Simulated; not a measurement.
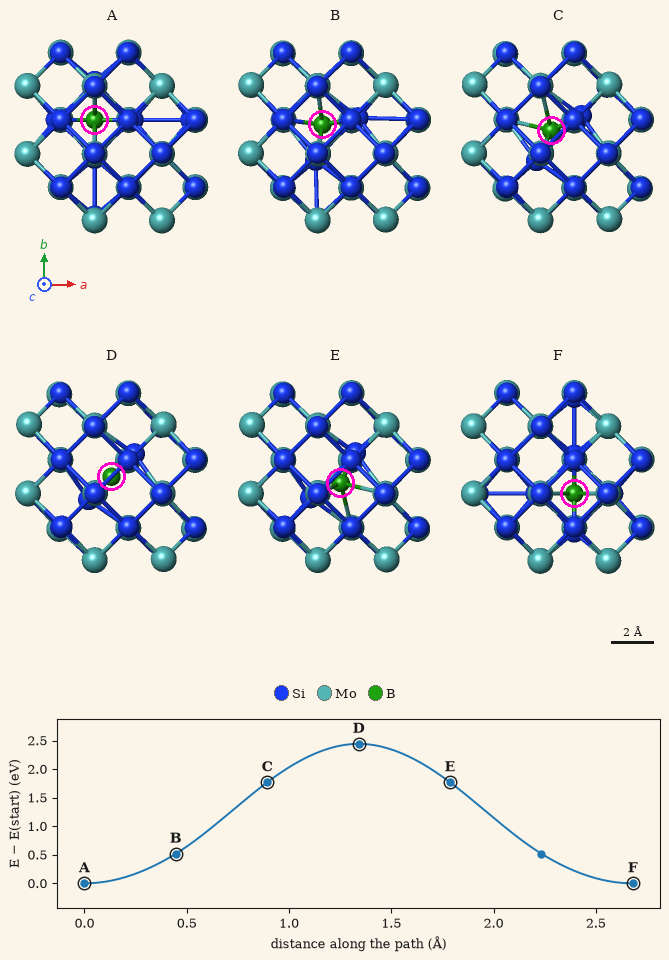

A nudged-elastic-band calculation for a defect cell of composition Si₁₆BMo₈ (25 atoms in the cell). Images are numbered from 0 (start) to 6 (end). Frames A to F are images 0, 1, 2, 3, 4, 6. The picture is a ball-and-stick view of the atoms within 5.3 Å of the middle of the path, seen along the c axis. The moving atom is ringed, with any periodic copies. Bonds to atoms that aren't drawn are left out.

Level of theory: DFT PBE, scalar-relativistic, plane waves, PAW. Settings: plane-wave cutoff 420 eV; k-point mesh 4 × 4 × 3; Gaussian smearing 0.1 eV; 5 movable images; climbing image.

### Describe the mechanism and the energy profile.

The B atom travels furthest, 2.27 Å from end to end, along [1 −1 0], on a straight line. At the highest image its nearest neighbour (Si) is 1.78 Å away, against 1.97 Å at the start, and the surrounding atoms stand up to 0.30 Å off the mean of their end positions. Breaking: 2 B–Si (1.97 → 3.67 Å). Forming: 2 B–Si (3.67 → 1.97 Å). The barrier is about 2.44 eV in both directions, with image 3 at the top; the ends have the same energy. The band converged in 6 iterations. The largest component of the band force went from 11 to 0.018 eV/Å. The climbing image converged on the top of the path. Its curvatures weren't checked.

Limits of the set-up: the periodic images lie only 6.4 Å apart, so the values are limited by the cell's size.

Timing: the PBE path search behind this (25 atoms in its input) took 8.2 min on 4 threads of Intel Xeon 6975P-C (Granite Rapids), with a peak memory of 4.1 GiB. Command: `dft run input.yaml --threads 4 --pin off --max-ram 10240MiB --backend cpu --events-out ev --progress --plain --runs-dir out`. The host was shared with other jobs. The program was a development build.
